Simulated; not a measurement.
A series of calculations on C

Part 1: Relaxation

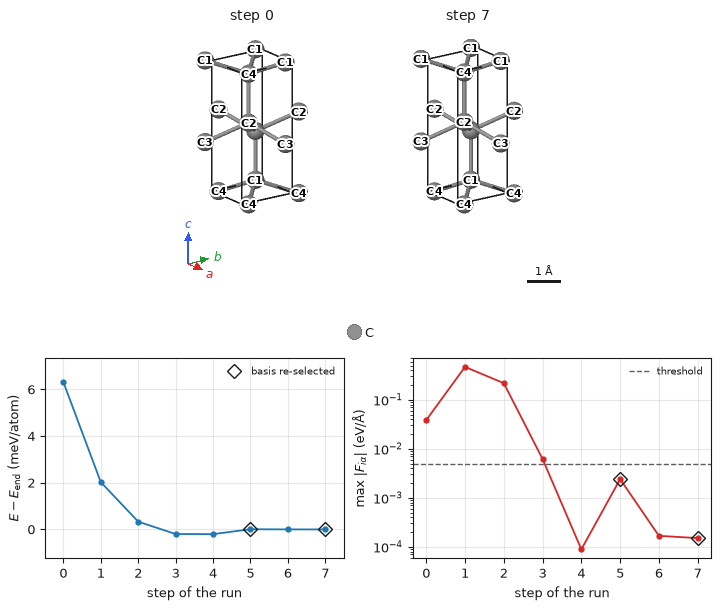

First and last geometry of a relaxation of crystalline C (set up in P6_3/mmc), with the history of the run. Style: ball-and-stick. Shown: the cell of the calculation, slightly off an axis.

The calculation used an electronic-structure code, DFT PBEsol, scalar-relativistic, plane waves, PAW.

The input:
```yaml
crystal:
  lattice:
    - [2.5220988435, 0.0, 0.0]
    - [-1.2610494217, 2.1842016693, 0.0]
    - [0.0, 0.0, 4.1186]
  atoms:
    - { symbol: C, position: [0.3333333333, 0.6666666667, 0.0625] }
    - { symbol: C, position: [0.6666666667, 0.3333333333, 0.5625] }
    - { symbol: C, position: [0.3333333333, 0.6666666667, 0.4375] }
    - { symbol: C, position: [0.6666666667, 0.3333333333, 0.9375] }
basis:
  ecutwfc: 420
kpoints:
  mp_grid: { grid: [12, 12, 6] }
hamiltonian:
  xc: pbesol
scf:
  occupations: { method: gaussian, width: 0.02 }
output:
  forces: true
  stress: true
  eigenvalues: true
relax:
  adjacent_minimum: "off"
  f_tol: 0.005
  max_steps: 80
  cell: { stress_tol: 0.05 }
```

Launched with:
```bash
dft run input.yaml --threads 1 --pin off --max-ram 2560MiB --backend cpu --events-out ev --progress --plain --runs-dir out
```

Question: Read the history and describe the run.

Answer: It converged. The atoms keep their places relative to the cell (all moves are under 0.005 Å). Cell: a = b 2.522 → 2.499 Å (−0.9 %), c 4.119 → 4.161 Å (+1.0 %). Volume −0.8 %. Among the contacts that change: C1–C3 1.544 → 1.558 Å, C1–C4 1.544 → 1.534 Å. The space group stays P6_3/mmc (No. 194). Over 5 accepted moves (7 points after the start) the energy falls by 6.3 meV per atom. Largest force component: 0.039 eV/Å at the start, 0.00015 eV/Å at the end. The pressure goes from −3.36 to 0.01 GPa. At 2 points the geometry stayed and the basis and grid were re-selected for the new cell (energy shift of 0.2 meV per atom at most each time). Cost: 11 s on 1 thread of Intel(R) Xeon(R) Platinum 8259CL CPU @ 2.50GHz (Skylake/Cascade Lake) (shared host), peak memory 0.37 GiB.

Part 2: Relaxation

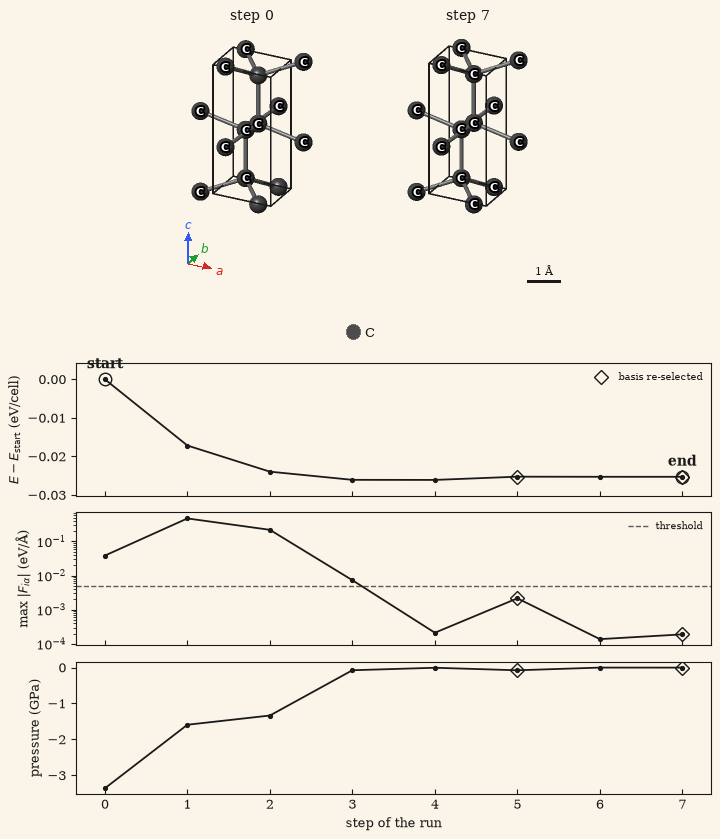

First and last geometry of a relaxation of crystalline C (set up in P6_3/mmc), with the history of the run. A ball-and-stick model of the cell of the calculation, seen slightly off an axis.

The calculation used DFT PBEsol, scalar-relativistic, plane waves, PAW; settings changed.

The input:
```yaml
crystal:
  lattice:
    - [2.5220988435, 0.0, 0.0]
    - [-1.2610494217, 2.1842016693, 0.0]
    - [0.0, 0.0, 4.1186]
  atoms:
    - { symbol: C, position: [0.3333333333, 0.6666666667, 0.0625] }
    - { symbol: C, position: [0.6666666667, 0.3333333333, 0.5625] }
    - { symbol: C, position: [0.3333333333, 0.6666666667, 0.4375] }
    - { symbol: C, position: [0.6666666667, 0.3333333333, 0.9375] }
basis:
  ecutwfc: 420
kpoints:
  mp_grid: { grid: [12, 12, 6] }
hamiltonian:
  xc: pbesol
scf:
  occupations: { method: gaussian, width: 0.02 }
  eigensolver: { kind: davidson }
  mixing: { algorithm: broyden, beta: 0.05, ndim: 8 }
output:
  forces: true
  eigenvalues: true
  stress: true
relax:
  adjacent_minimum: "off"
  f_tol: 0.005
  max_steps: 80
  cell: { stress_tol: 0.05 }
```

Run as
```bash
dft run input.yaml --threads 1 --pin off --max-ram 2560MiB --backend cpu --events-out ev --progress --plain --runs-dir out
```

Q: What do the curves and the structures tell?

A: It converged. The energy falls by 25.3 meV per cell of the calculation in 5 accepted moves (7 points after the start). Largest force component: 0.038 eV/Å at the start, 0.00019 eV/Å at the end. Pressure: −3.36 GPa at the start and 0.00 GPa at the end. At 2 points the geometry stayed and the basis and grid were re-selected for the new cell (energy shift of 0.8 meV per cell of the calculation at most each time). No atom moves by more than 0.005 Å relative to the cell. The drawn cell changes as follows: a = b 2.522 → 2.499 Å (−0.9 %), c 4.119 → 4.161 Å (+1.0 %); the volume changes by −0.8 %. Among the contacts that change: C1–C3 1.544 → 1.558 Å, C1–C4 1.544 → 1.534 Å. The space group stays P6_3/mmc (No. 194).

Part 3: Scan

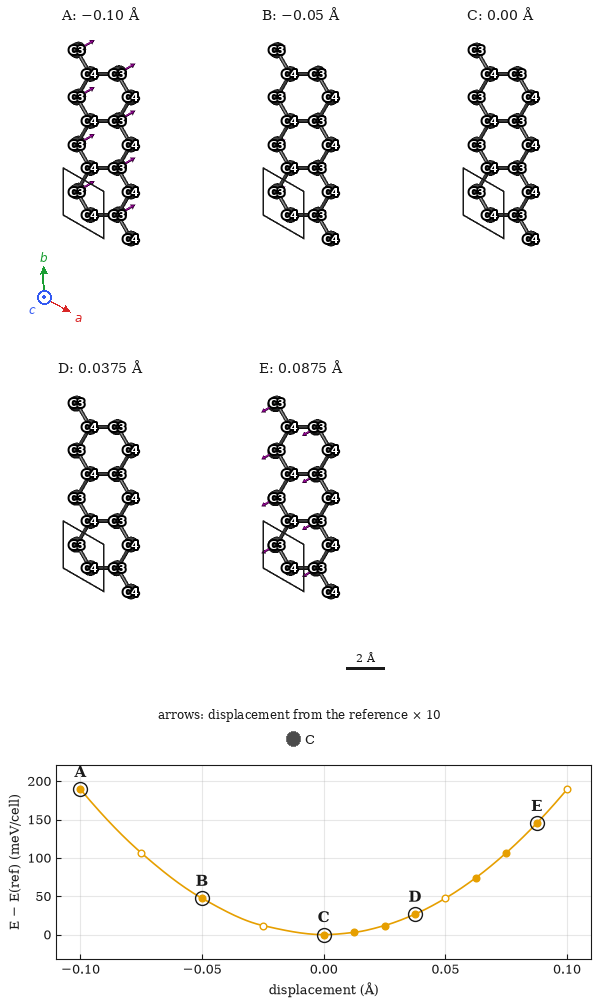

A crystal of C (P6_3/mmc): a C atom (one in each cell of 4 atoms) is moved towards the nearest copy of atom 1 (C) at 2.499 Å, all else fixed. The lettered frames are marked on the plot. Hollow markers are points alike by symmetry, not computed again. Style: ball-and-stick. Shown: the cell of the calculation, repeated 2 × 4 × 1 with one cell outlined, along the c axis. Purple arrows: displacements from the reference.

All numbers below come from DFT PBEsol, scalar-relativistic, plane waves, PAW. (plane-wave cutoff 420 eV; k-point mesh 12 × 12 × 6; occupations gaussian; smearing width 0.05 eV; no spin polarisation). Energies (free energies at the smearing named) are counted from the relaxed crystal.

What does the scan show?

Answer. Of the computed points the lowest is at the displacement 0.00 Å, 0.0 meV/cell. A fit over the points gives a curvature at zero of about 38 eV/Å². The well is symmetric. At the highest point the shortest interatomic distance is 1.45 Å, against 1.53 Å in the reference. The distortion takes the space group from P6_3/mmc to P1.

The computed points:

| displacement (Å) | E − E(ref) (meV/cell) |
| --- | --- |
| −0.1000 | 189.2 |
| −0.0750 | 106.5 |
| −0.0500 | 47.3 |
| −0.0250 | 11.8 |
| 0.0000 | 0.0 |
| 0.0125 | 3.0 |
| 0.0250 | 11.8 |
| 0.0375 | 26.6 |
| 0.0500 | 47.3 |
| 0.0625 | 74.0 |
| 0.0750 | 106.5 |
| 0.0875 | 144.9 |
| 0.1000 | 189.2 |

Points that are alike by symmetry were computed once.
